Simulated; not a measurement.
Structure data:

```xyz
12
Lattice="2.4665 0.0000 0.0000 -1.2333 2.1361 0.0000 0.0000 0.0000 25.7270" Properties=species:S:1:pos:R:3 pbc="T T T"
C     0.0000    0.0000   23.6061
C     0.0000    1.4240   23.6060
C     0.0000    0.0000   19.2723
C     0.0000    1.4240   19.2722
C     1.2333    0.7120    6.4548
C     0.0000    0.0000    6.4547
C     1.2333    0.7120    2.1210
C     0.0000    0.0000    2.1209
C     0.0000    1.4240   15.0305
C     1.2333    0.7120   15.0304
C     0.0000    1.4240   10.6966
C     1.2333    0.7120   10.6966
```

**Work out the structure from the coordinates.**

The element is carbon. Symmetry: R-3m (No. 166), rhombohedral (trigonal R) lattice. The cell holds twelve atoms. C is coordinated by three C in a trigonal planar arrangement at 1.42 Å. The contacts within bonding distance build C layers parallel to (001).

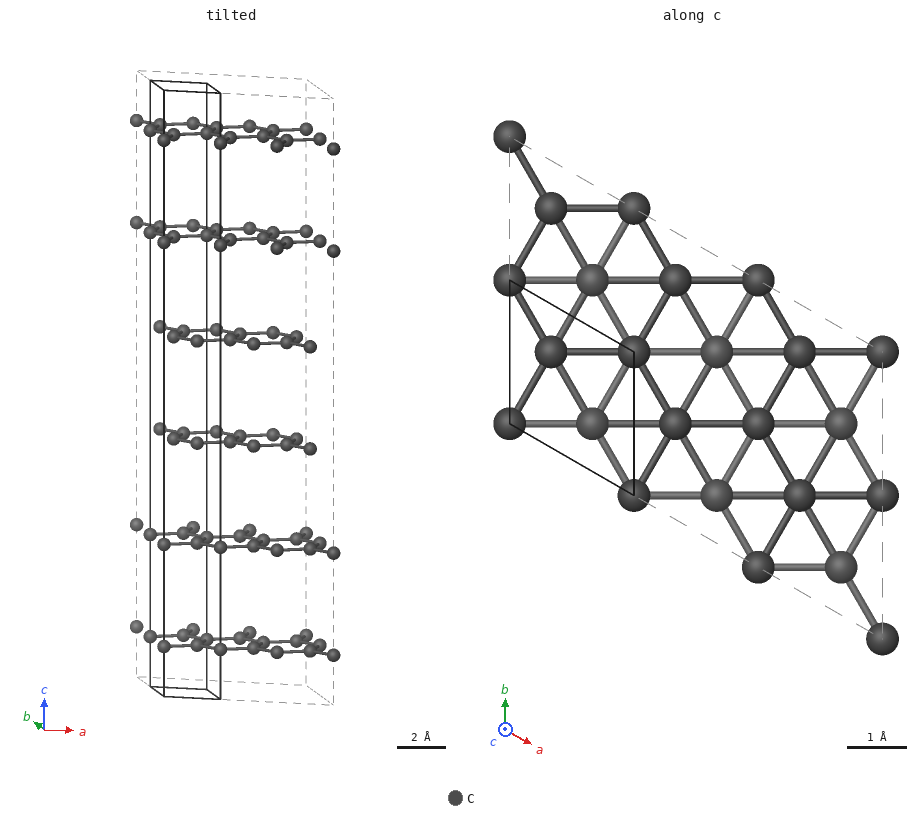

This ball-and-stick model is shown slightly off an axis and along the c axis. The structure is repeated 3×2×1 times; solid lines mark one conventional unit cell.

The model was built from a structure listed in the Materials Project. Earlier steps of the study may have refined or changed the cell and positions. An electronic-structure calculation with the program was run on it.

Cost: a run of the calculation behind this (4 atoms in its input, 2 SCF iterations) needed 19 s (wall time) on one thread of Intel Xeon Platinum 8488C (Sapphire Rapids), with a peak memory of 0.58 GiB. The command was `dft run input.yaml --threads 1 --pin off --max-ram 2560MiB --backend cpu --events-out ev --progress --plain --runs-dir out`. The host was shared with other jobs. The program was a development build.
